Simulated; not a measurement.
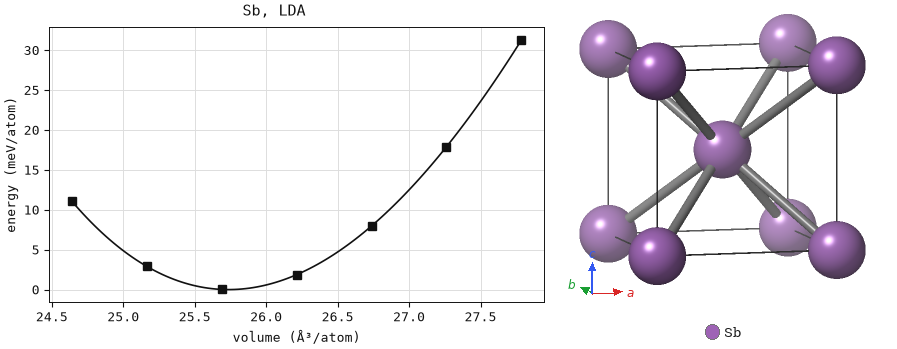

The picture above shows the energy against volume for Sb, space group Im-3m (No. 229). The conventional cell is drawn beside the plot.

Starting cell:
```
Sb
1.0
    -1.87134    1.87134    1.87134
     1.87134   -1.87134    1.87134
     1.87134    1.87134   -1.87134
Sb
1
Direct
  0.00000 0.00000 0.00000
```

How it was computed, with an electronic-structure code: plane-wave DFT, no spin polarisation; energies at scaled volumes of the given cell, shape and fractions fixed, counted from the fit's minimum, third-order Birch-Murnaghan fit. Level: LDA.

- k mesh: 10×10×10
- occupations: Fermi–Dirac
- smearing width: 0.05 eV
- potentials: built-in PAW
- wave cutoff: 420 eV
- density cutoff: 1680 eV

This calculation gives: equilibrium volume 25.74 Å³/atom and bulk modulus 70.3 GPa.

Now the level changes from LDA to r2SCAN. The second calculation uses wave cutoff 500.0 eV. How do these quantities change?

The equilibrium volume rises from 25.74 to 27.21 Å³/atom (+5.7 %) and the bulk modulus falls from 70.3 to 61.5 GPa (−13 %).

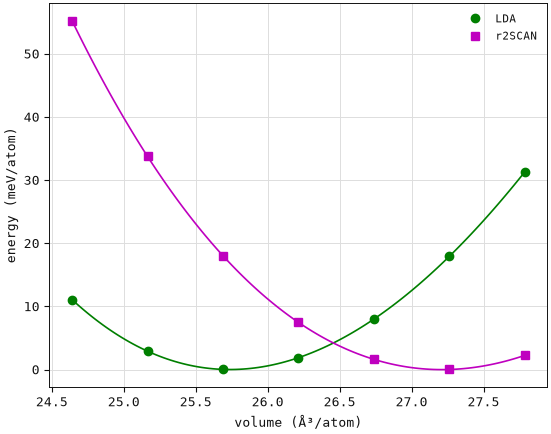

The two results together.

V0 and the bulk modulus come from third-order Birch–Murnaghan fits.

Wall time of the runs: LDA single point (7 runs), 4 to 7 s each; r2SCAN single point (7 runs), 7 to 9.3 s each; LDA equation of state, 36 s; r2SCAN equation of state, 59 s. They ran on 2 threads of Intel Xeon at 2.5 GHz (Skylake/Cascade Lake). Each time covers all that its run computed. The hosts were shared with other jobs. The program was a development build.
